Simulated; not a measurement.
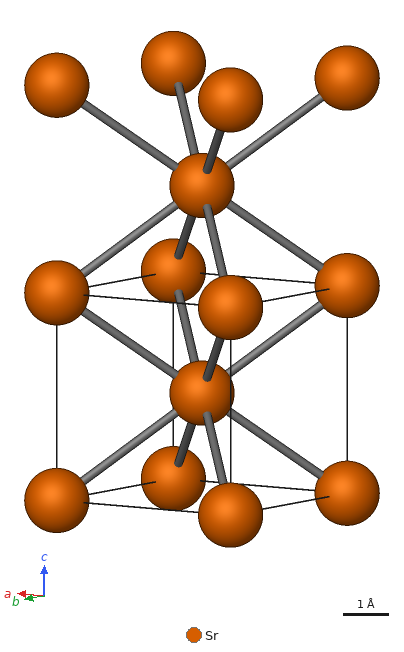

The starting point is a crystal of Sr (set up in Im-3m). Style: ball-and-stick. Shown: the conventional cell (2 times the calculation's cell), repeated 1 × 1 × 2 with one cell outlined, from a free direction. Lengths and directions refer to the drawn axes.

Method: DFT PBEsol, scalar-relativistic, plane waves, PAW. (plane-wave cutoff 420 eV; occupations gaussian; smearing width 0.1 eV; no spin polarisation) The k-mesh is chosen for each cell (12×12×12, 14×14×14).

Change: Every strontium atom is replaced by calcium, which gives Ca. Cell and atoms are relaxed again (to zero pressure within 0.1 GPa, forces under 0.01 eV/Å).

Question: What is the effect?

Answer: The volume per atom goes from 50.92 to 40.38 Å³. The volume changes by −20.7 %, with a = b = c 4.670 → 4.322 Å (−7.4 %). The space group stays Im-3m (No. 229).

Drawn alike, the variant:

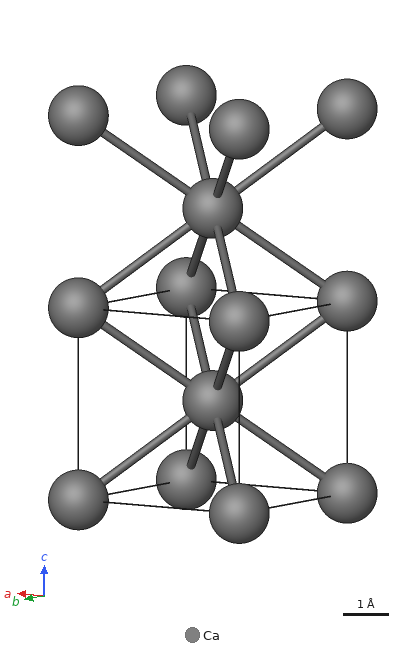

Of two of the runs behind this (PBEsol cell relaxation), the shorter took 3.1 s of wall time and the longer 4.6 s, on one thread of Intel Xeon 6975P-C (Granite Rapids). The hosts were shared, so the times are rough. The program was a development build.
